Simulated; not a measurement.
## Run report: MgB31N32, single-point calculation (part 1 of 3)

The run: single-point calculation of MgB31N32 (defect cell, 64 atoms in the cell). Method and program: DFT PBE, scalar-relativistic, plane waves, PAW, spin-polarised.

The structure derives from a Materials Project entry.

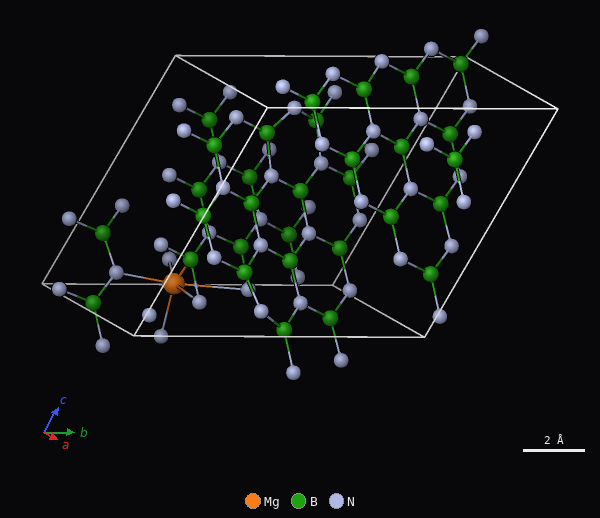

Figure 1. The input geometry (ball-and-stick view of the cell of the calculation, seen at an oblique angle; bonded neighbours outside the cell are drawn too). An atom can appear more than once, as a periodic image.

Input file:
```yaml
crystal:
  lattice:
    - [0.0, 6.990632, 4.332182]
    - [5.006528, 6.990631, -4.332182]
    - [-5.006528, 6.990632, -4.332183]
  atoms:
    - { symbol: Mg, position: [0.3098892621, 0.3225558328, 1.073631307], spin: 0.2 }
    - { symbol: B, position: [0.5496336237, 0.4840521446, 0.9803011667] }
    - { symbol: B, position: [0.6978596636, 0.7653871067, 1.0135544202] }
    - { symbol: B, position: [0.0407512317, 0.9792573326, 0.9786704558] }
    - { symbol: B, position: [0.4626524143, 0.2749457586, 0.7689396582] }
    - { symbol: B, position: [0.7947332696, 0.4808205345, 0.7303388686] }
    - { symbol: B, position: [-0.0474386596, 0.7669082026, 0.7666533583] }
    - { symbol: B, position: [0.2892841008, 0.978575763, 0.728426248] }
    - { symbol: B, position: [0.6968075589, 0.2640821854, 0.51407528] }
    - { symbol: B, position: [0.0427506842, 0.4802649621, 0.4807088234] }
    - { symbol: B, position: [0.1960274953, 0.7644077987, 0.5136944603] }
    - { symbol: B, position: [0.542880202, 0.9797287612, 0.4804374695] }
    - { symbol: B, position: [-0.0441397544, 0.2704398927, 0.270016017] }
    - { symbol: B, position: [0.2951447385, 0.4837921459, 0.2335564192] }
    - { symbol: B, position: [0.4448785903, 0.7632479053, 0.2625484372] }
    - { symbol: B, position: [0.7945201432, 0.9803457144, 0.2305076955] }
    - { symbol: B, position: [0.7942632463, 0.229454346, 0.9792889653] }
    - { symbol: B, position: [-0.0425749008, 0.5209765416, 1.0201138634] }
    - { symbol: B, position: [0.290248454, 0.730516768, 0.9783254644] }
    - { symbol: B, position: [0.4612230245, 1.0200722522, 1.0224569402] }
    - { symbol: B, position: [0.0406982527, 0.228817685, 0.7290783399] }
    - { symbol: B, position: [0.214254874, 0.5229267509, 0.767907315] }
    - { symbol: B, position: [0.5432170729, 0.7307114118, 0.7297617146] }
    - { symbol: B, position: [0.7020665409, 1.0182573561, 0.7673555165] }
    - { symbol: B, position: [0.2898896165, 0.2283132174, 0.4802018644] }
    - { symbol: B, position: [0.444868755, 0.5136603011, 0.5119806199] }
    - { symbol: B, position: [0.792412114, 0.7299210193, 0.4797745674] }
    - { symbol: B, position: [-0.0486436536, 1.0168247677, 0.516039463] }
    - { symbol: B, position: [0.5495715218, 0.2304045243, 0.2338101319] }
    - { symbol: B, position: [0.6944871208, 0.5133516328, 0.2622777641] }
    - { symbol: B, position: [0.0428034907, 0.7308859645, 0.2301158935] }
    - { symbol: B, position: [0.2108689709, 1.018008771, 0.2712714011] }
    - { symbol: "N", position: [0.5425324597, 0.1048722629, 0.853510961] }
    - { symbol: "N", position: [0.8756676053, 0.3132722647, 0.8131469877] }
    - { symbol: "N", position: [0.0415976178, 0.6036299635, 0.8519727145] }
    - { symbol: "N", position: [0.3737240651, 0.8121932091, 0.8121178367] }
    - { symbol: "N", position: [0.7837181319, 0.0995808871, 0.5993474722] }
    - { symbol: "N", position: [0.1241110892, 0.3124161119, 0.5622715775] }
    - { symbol: "N", position: [0.2799159818, 0.5991342869, 0.5945939568] }
    - { symbol: "N", position: [0.6249638834, 0.8128839494, 0.5627324585] }
    - { symbol: "N", position: [0.0389189073, 0.101739098, 0.3521742436] }
    - { symbol: "N", position: [0.3749660771, 0.3130792701, 0.3117699965] }
    - { symbol: "N", position: [0.5243916391, 0.5948125936, 0.3435326504] }
    - { symbol: "N", position: [0.8753491939, 0.8131252403, 0.3129546214] }
    - { symbol: "N", position: [0.3208376276, 0.097309704, 0.1233970303], spin: 0.14 }
    - { symbol: "N", position: [0.6262507022, 0.3141164625, 0.0639926762] }
    - { symbol: "N", position: [0.7782860709, 0.5988534245, 0.0965812542] }
    - { symbol: "N", position: [0.1243098905, 0.812541412, 0.0623521657] }
    - { symbol: "N", position: [0.1224095866, 0.0616167812, 0.8114481131] }
    - { symbol: "N", position: [0.3262767294, 0.376611756, 0.8470374448], spin: 0.11 }
    - { symbol: "N", position: [0.6312002755, 0.5662368505, 0.8149523255] }
    - { symbol: "N", position: [0.7844721612, 0.8504213713, 0.8489969277] }
    - { symbol: "N", position: [0.373402838, 0.0621335714, 0.5618667892] }
    - { symbol: "N", position: [0.5311609175, 0.3481169606, 0.5950827021] }
    - { symbol: "N", position: [0.8754431933, 0.5631625144, 0.5630235972] }
    - { symbol: "N", position: [0.0332537166, 0.849640401, 0.599011177] }
    - { symbol: "N", position: [0.6306128185, 0.0648334948, 0.3157841914] }
    - { symbol: "N", position: [0.7770988034, 0.3471434682, 0.347612872] }
    - { symbol: "N", position: [0.1285083142, 0.565369357, 0.3152137312] }
    - { symbol: "N", position: [0.2794355988, 0.8454068108, 0.3481035289] }
    - { symbol: "N", position: [0.8755489239, 0.0632483023, 0.0630469077] }
    - { symbol: "N", position: [0.0428337784, 0.3692702156, 0.1193581848], spin: 0.16 }
    - { symbol: "N", position: [0.3754318592, 0.5622248726, 0.0631637387] }
    - { symbol: "N", position: [0.5315938701, 0.8466023606, 0.0972125389] }
magnetization:
  spin_polarized: true
basis:
  ecutwfc: 420
  fft_grid_basis: typed
kpoints:
  mp_grid: { grid: [2, 2, 2] }
hamiltonian:
  xc: pbe
  pseudopotentials: { kind: paw }
scf:
  occupations: { method: gaussian, width: 0.05 }
output:
  forces: true
  stress: false
  eigenvalues: true
  bader: true
  write_density: true
  volumetric_format: npy
  populations: true
```

Run on 4 threads of AMD EPYC (Zen 3), 32 GiB of memory available, shared host.

Launched with:
```bash
dft run input.yaml --threads 4 --pin off --max-ram 10240MiB --backend cpu --events-out ev --progress --plain --runs-dir out
```

Output:
```
Engine: dft, x86_64-unknown-linux-gnu
Pseudopotentials: kind: paw
Pseudopotential: Mg, paw, valence charge 10, recommended cutoff 420 eV (normal), Mg.paw
Pseudopotential: B, paw, valence charge 3, recommended cutoff 420 eV (normal), B.paw
Pseudopotential: N, paw, valence charge 5, recommended cutoff 420 eV (normal), N.paw
Functional definition: PBE
  parameter kappa = 0.804
  parameter beta = 0.06672455060314922
  exchange = pbe_x(kappa = kappa, mu = beta*pi^2/3)
  correlation = pbe_c(beta = beta)
Crystal: 64 atoms, lattice volume = 606.485 Å³
Basis set: ecut = 420 eV, 11845 PW (Γ), exchange–correlation on 120×144×144 points (8 copies of the dense FFT grid, shifted against one another)
Bands: 196, of which v1, the nominal top of the filled ones, is band 132 counted from 1 (131 counted from 0)
Symmetry: 1 space group operations
Space group: P1 (ITA 1), of the structure as read, at distance tolerance 8.5e-5 Å
Magnetic group: BNS 1.1 (UNI 1), of the structure as read, at distance tolerance 8.5e-5 Å
k-points: 8
Non-local potential: Mg, projectors of the file, l = 0: 3, l = 1: 2, l = 2: 1
Non-local potential: B, projectors of the file, l = 0: 2, l = 1: 2, l = 2: 1
Non-local potential: N, projectors of the file, l = 0: 2, l = 1: 2, l = 2: 1
PAW form: soft (Blöchl's): semilocal exchange-correlation on the pseudo side does not see the compensation charge
PAW one-centre angular grid: Mg, 110 points (default); XC on 64 Gauss nodes
PAW one-centre angular grid: B, 110 points (default); XC on 64 Gauss nodes
PAW one-centre angular grid: N, 110 points (default); XC on 64 Gauss nodes
Initial density: superposition of atomic densities (chi_scale 0.1, normalization cell, long waves kept (reshape's long-wave potential 0.29 eV rms))
Starting moments: Σ|m| = 0.61 μB on 4 of 64 sites
Initial wavefunctions: pseudopotential atomic-orbital guess
Functional: x = pbe(κ = 0.804, μ = 0.2195149727645171), c = pbe(β = 0.06672455060314922)
SCF iter   1: F=—  HF=-19164.515672 eV  |F-HF|=—  |Δ(HF+E_count)|=         —  Δρ=7.22e-2 (↑7.06e-2 ↓7.22e-2)  dr2=1.29e2  dr2_m=1.11e-1  M=0.240 μB ∫|m|=0.287 μB  β_m=0.30  ethr=3.10e-3  ⟨swp⟩=6.5  Hψ=14782  notcnv=0  defer=434
preconditioner: auto → Kerker (q_TF=auto, 2.374 Å⁻¹)  [metal: Δε(μ)=0.015 eV  Ē_g=16.750 eV  σ=0.050 eV  W_gap=0.17  n_scr=136 (ndim 8)  ℏωp=24.1 eV  f_vac=0.002  D(μ)=24.97/eV (n_scr^D=220)]
spin=Collinear: Kerker preconditioning applied to the charge; magnetization (m = ρ↑ − ρ↓) channel mixes plain (no charge-response kernel on spin).
SCF iter   2: F=—  HF=-19140.137829 eV  |F-HF|=—  |Δ(HF+E_count)|=    2.44e1  Δρ=4.59e-2 (↑4.51e-2 ↓4.59e-2)  dr2=5.75e1  dr2_m=5.34e-2  M=0.416 μB ∫|m|=0.442 μB  β_m=0.30  ethr=3.10e-3  ⟨swp⟩=2.1  Hψ=5680  notcnv=0  defer=940
SCF iter   3: F=—  HF=-19123.249077 eV  |F-HF|=—  |Δ(HF+E_count)|=    1.69e1  Δρ=2.17e-2 (↑2.01e-2 ↓2.17e-2)  dr2=1.10e1  dr2_m=8.15e-2  M=0.850 μB ∫|m|=0.861 μB  β_m=0.30  ethr=3.10e-3  ⟨swp⟩=4.2  Hψ=4493  notcnv=0  defer=940
SCF iter   4: F=—  HF=-19119.730316 eV  |F-HF|=—  |Δ(HF+E_count)|=    3.52e0  Δρ=1.15e-2 (↑7.23e-3 ↓1.15e-2)  dr2=3.02e0  dr2_m=9.92e-2  M=0.756 μB ∫|m|=0.788 μB  β_m=0.30  ethr=3.10e-3  ⟨swp⟩=2.3  Hψ=5324  notcnv=0  defer=932
SCF iter   5: F=—  HF=-19119.563971 eV  |F-HF|=—  |Δ(HF+E_count)|=   1.66e-1  Δρ=6.82e-3 (↑6.68e-3 ↓6.82e-3)  dr2=1.24e0  dr2_m=6.74e-2  M=1.000 μB ∫|m|=1.024 μB  β_m=0.30  ethr=1.15e-3  ⟨swp⟩=1.5  Hψ=2219  notcnv=0  defer=932
SCF iter   6: F=—  HF=-19119.587027 eV  |F-HF|=—  |Δ(HF+E_count)|=   2.31e-2  Δρ=5.80e-3 (↑5.68e-3 ↓5.80e-3)  dr2=7.71e-1  dr2_m=4.44e-2  M=1.000 μB ∫|m|=1.035 μB  β_m=0.30  ethr=4.71e-4  ⟨swp⟩=2.5  Hψ=2550  notcnv=0  defer=932
SCF iter   7: F=—  HF=-19119.699554 eV  |F-HF|=—  |Δ(HF+E_count)|=   1.13e-1  Δρ=3.98e-3 (↑3.40e-3 ↓3.98e-3)  dr2=3.29e-1  dr2_m=3.09e-2  M=1.000 μB ∫|m|=1.043 μB  β_m=0.30  ethr=2.93e-4  ⟨swp⟩=2.9  Hψ=2717  notcnv=0  defer=932
SCF iter   8: F=—  HF=-19119.767721 eV  |F-HF|=—  |Δ(HF+E_count)|=   6.82e-2  Δρ=2.33e-3 (↑2.33e-3 ↓2.22e-3)  dr2=8.86e-2  dr2_m=1.64e-2  M=1.000 μB ∫|m|=1.049 μB  β_m=0.30  ethr=1.25e-4  ⟨swp⟩=2.8  Hψ=4247  notcnv=0  defer=930
SCF iter   9: F=—  HF=-19119.784673 eV  |F-HF|=—  |Δ(HF+E_count)|=   1.70e-2  Δρ=2.09e-3 (↑1.63e-3 ↓2.09e-3)  dr2=5.55e-2  dr2_m=1.36e-2  M=1.000 μB ∫|m|=1.056 μB  β_m=0.30  ethr=3.37e-5  ⟨swp⟩=2.4  Hψ=3735  notcnv=0  defer=928
Mixer restart at iter 9: flushing history
spin-set hold released at iteration 9 (site moments contracting): the magnetisation degrees of freedom join the quasi-Newton model from the next iteration; the mixer history was flushed
SCF iter  10: F=—  HF=-19119.787535 eV  |F-HF|=—  |Δ(HF+E_count)|=   2.86e-3  Δρ=1.25e-3 (↑1.25e-3 ↓1.21e-3)  dr2=3.46e-2  dr2_m=6.17e-3  M=1.000 μB ∫|m|=1.059 μB  β_m=0.51  ethr=2.11e-5  ⟨swp⟩=1.9  Hψ=2234  notcnv=0  defer=928
SCF iter  11: F=—  HF=-19119.791384 eV  |F-HF|=—  |Δ(HF+E_count)|=   3.85e-3  Δρ=1.30e-3 (↑6.06e-4 ↓1.30e-3)  dr2=3.25e-2  dr2_m=3.05e-3  M=1.000 μB ∫|m|=1.067 μB  β_m=0.55  ethr=1.32e-5  ⟨swp⟩=2.1  Hψ=3768  notcnv=0  defer=924
SCF iter  12: F=—  HF=-19119.789397 eV  |F-HF|=—  |Δ(HF+E_count)|=   1.99e-3  Δρ=3.59e-4 (↑2.70e-4 ↓3.59e-4)  dr2=1.06e-2  dr2_m=1.61e-4  M=1.000 μB ∫|m|=1.077 μB  β_m=0.75  ethr=1.23e-5  ⟨swp⟩=2.0  Hψ=3800  notcnv=0  defer=924
SCF iter  13: F=—  HF=-19119.788015 eV  |F-HF|=—  |Δ(HF+E_count)|=   1.38e-3  Δρ=1.22e-3 (↑2.42e-4 ↓1.22e-3)  dr2=1.61e-2  dr2_m=1.99e-3  M=1.000 μB ∫|m|=1.077 μB  β_m=0.64  ethr=4.05e-6  ⟨swp⟩=2.6  Hψ=3830  notcnv=0  defer=915
SCF iter  14: F=—  HF=-19119.786573 eV  |F-HF|=—  |Δ(HF+E_count)|=   1.44e-3  Δρ=3.04e-4 (↑1.52e-4 ↓3.04e-4)  dr2=2.26e-3  dr2_m=1.79e-4  M=1.000 μB ∫|m|=1.077 μB  β_m=0.74  ethr=4.05e-6  ⟨swp⟩=2.1  Hψ=3847  notcnv=0  defer=914
SCF iter  15: F=—  HF=-19119.786045 eV  |F-HF|=—  |Δ(HF+E_count)|=   5.29e-4  Δρ=2.88e-4 (↑7.07e-5 ↓2.88e-4)  dr2=1.39e-3  dr2_m=1.16e-4  M=1.000 μB ∫|m|=1.076 μB  β_m=0.84  ethr=8.61e-7  ⟨swp⟩=2.0  Hψ=3175  notcnv=0  defer=914
SCF iter  16: F=—  HF=-19119.785884 eV  |F-HF|=—  |Δ(HF+E_count)|=   1.60e-4  Δρ=1.18e-4 (↑2.99e-5 ↓1.18e-4)  dr2=1.72e-4  dr2_m=1.99e-5  M=1.000 μB ∫|m|=1.075 μB  β_m=0.92  ethr=5.28e-7  ⟨swp⟩=2.2  Hψ=3089  notcnv=0  defer=910
SCF iter  17: F=—  HF=-19119.785858 eV  |F-HF|=—  |Δ(HF+E_count)|=   2.57e-5  Δρ=7.92e-5 (↑1.77e-5 ↓7.92e-5)  dr2=9.61e-5  dr2_m=7.94e-6  M=1.000 μB ∫|m|=1.075 μB  β_m=0.96  ethr=6.56e-8  ⟨swp⟩=2.2  Hψ=3623  notcnv=0  defer=909
SCF iter  18: F=—  HF=-19119.785318 eV  |F-HF|=—  |Δ(HF+E_count)|=   5.40e-4  Δρ=1.54e-5 (↑1.32e-5 ↓1.54e-5)  dr2=1.40e-5  dr2_m=9.99e-8  M=1.000 μB ∫|m|=1.075 μB  β_m=0.97  ethr=3.65e-8  ⟨swp⟩=1.6  Hψ=3710  notcnv=0  defer=909
SCF iter  19: F=—  HF=-19119.785315 eV  |F-HF|=—  |Δ(HF+E_count)|=   2.90e-6  Δρ=1.70e-5 (↑8.02e-6 ↓1.70e-5)  dr2=5.52e-6  dr2_m=3.48e-7  M=1.000 μB ∫|m|=1.075 μB  β_m=0.98  ethr=5.33e-9  ⟨swp⟩=2.0  Hψ=3615  notcnv=0  defer=909
SCF iter  20: F=—  HF=-19119.785315 eV  |F-HF|=—  |Δ(HF+E_count)|=   4.14e-7  Δρ=2.64e-5 (↑6.24e-6 ↓2.64e-5)  dr2=8.45e-6  dr2_m=7.92e-7  M=1.000 μB ∫|m|=1.075 μB  β_m=0.98  ethr=2.10e-9  ⟨swp⟩=2.2  Hψ=3886  notcnv=0  defer=909
SCF iter  21: F=—  HF=-19119.785314 eV  |F-HF|=—  |Δ(HF+E_count)|=   6.67e-7  Δρ=7.09e-6 (↑2.05e-6 ↓7.09e-6)  dr2=7.91e-7  dr2_m=5.08e-8  M=1.000 μB ∫|m|=1.075 μB  β_m=0.95  ethr=2.10e-9  ⟨swp⟩=2.0  Hψ=3864  notcnv=0  defer=909
SCF iter  22: F=—  HF=-19119.785314 eV  |F-HF|=—  |Δ(HF+E_count)|=   1.22e-8  Δρ=5.06e-6 (↑1.44e-6 ↓5.06e-6)  dr2=3.20e-7  dr2_m=2.96e-8  M=1.000 μB ∫|m|=1.075 μB  β_m=0.88  ethr=3.01e-10  ⟨swp⟩=2.0  Hψ=3950  notcnv=0  defer=909
SCF iter  23: F=—  HF=-19119.785314 eV  |F-HF|=—  |Δ(HF+E_count)|=   9.01e-9  Δρ=2.23e-6 (↑5.75e-7 ↓2.23e-6)  dr2=7.77e-8  dr2_m=5.38e-9  M=1.000 μB ∫|m|=1.075 μB  β_m=0.94  ethr=3.80e-11  ⟨swp⟩=17.0  Hψ=23797  notcnv=0
SCF iter  24: F=—  HF=-19119.785314 eV  |F-HF|=—  |Δ(HF+E_count)|=   2.22e-9  Δρ=1.29e-6 (↑3.10e-7 ↓1.29e-6)  dr2=2.35e-8  dr2_m=1.82e-9  M=1.000 μB ∫|m|=1.075 μB  β_m=0.86  ethr=2.95e-11  ⟨swp⟩=3.2  Hψ=6876  notcnv=0
SCF iter  25: F=—  HF=-19119.785314 eV  |F-HF|=—  |Δ(HF+E_count)|=   1.03e-9  Δρ=7.89e-7 (↑1.96e-7 ↓7.89e-7)  dr2=1.05e-8  dr2_m=6.96e-10  M=1.000 μB ∫|m|=1.075 μB  β_m=0.78  ethr=8.94e-12  ⟨swp⟩=3.0  Hψ=6170  notcnv=0
SCF iter  26: F=-19119.785314 eV  HF=-19119.785314 eV  |F-HF|=1.64e-9  |Δ(HF+E_count)|=  9.20e-10  Δρ=1.77e-7 (↑1.34e-7 ↓1.77e-7)  dr2=2.19e-9  dr2_m=1.11e-11  M=1.000 μB ∫|m|=1.075 μB  ethr=3.99e-12  ⟨swp⟩=2.2  Hψ=5308  notcnv=0
SCF 1 converged in 26 iterations: F = -19119.785314 eV  dr2 = 2.19e-9
  greatest PAW one-centre occupation: 1.000 electrons in one spin orbital (limit 2), on the Mg atom at site 0 (counted from 0), in its partial waves of l = 0
```

Timing: the run behind this (64 atoms in its input) needed 4.9 min of wall time on 4 threads of AMD EPYC 7R43 (Zen 3). The machine was shared with other jobs. The program was a development build.
